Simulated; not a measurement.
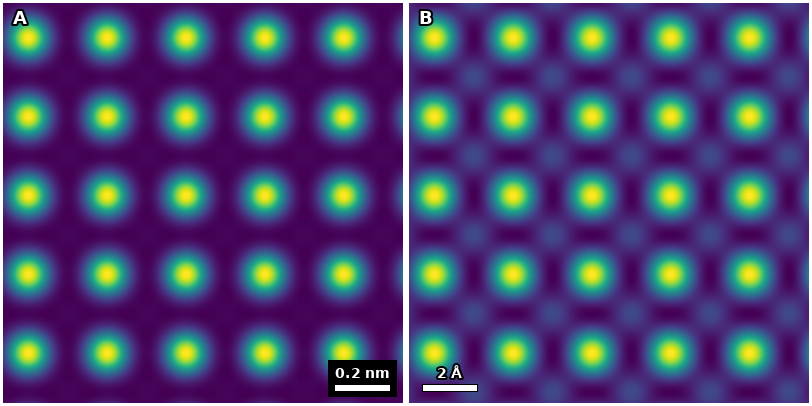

Two simulated images of the same area of PbF2 (Fm-3m, No. 225) along [001], with a probe of 1.30 Å. One is incoherent Z contrast (Z^1.6 per atom), the other the projected potential of neutral atoms blurred by the probe (iDPC-like, thin sample). Brightness is counted from the darkest point of the image. Atomic positions: a calculation's input that goes back to an entry of the Crystallography Open Database (an earlier step may have relaxed or displaced it).

Which panel is which, and how can one tell?

Answer. A is the Z-contrast image and B the potential image. The columns of 2 F per repeat reach about 2 % of the brightest peak (1 Pb) in A but about 22 % in B, mainly since the potential grows much more slowly with atomic number. The F columns show clearly in B alone.

Cost: the PBE+D3(BJ) single point behind this (3 atoms in its input) took 1.7 s of wall time on one thread (processor not recorded). The program was a development build.
